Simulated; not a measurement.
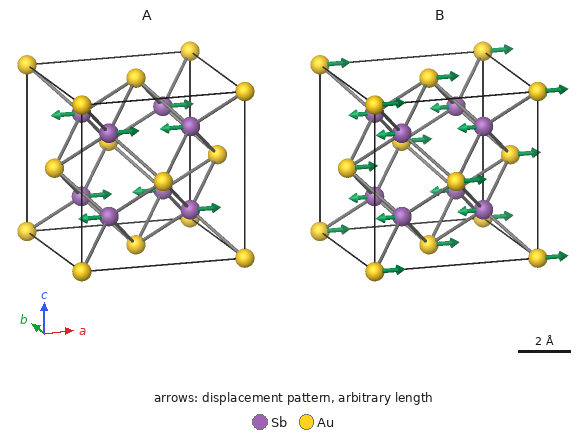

Modes of solid Sb$_{2}$Au, space group Fm-3m (No. 225), at the zone centre (one member of each degenerate set). Displacements are drawn as green arrows; their common scale and sign are arbitrary. Style: ball-and-stick. Shown: the conventional cell (4 times the calculation's cell), slightly off an axis. Lengths and directions refer to the drawn axes.

Level of theory: DFT LDA, scalar-relativistic, plane waves, PAW.

The frequencies depend somewhat on the k-mesh and the smearing.

> Which are infrared-active and which Raman-active?

A is T₂g, Raman-active by symmetry (107 cm⁻¹). B is T₁u, infrared-active by symmetry (87 cm⁻¹). The crystal has a centre of inversion, so no mode is both. In a metal the free carriers screen the infrared response.

Run time: a run of the LDA phonon calculation behind this took 3.2 min on one thread of Arm Neoverse N1, with a peak memory of 1.3 GiB. The host was shared, and the program was a development build.
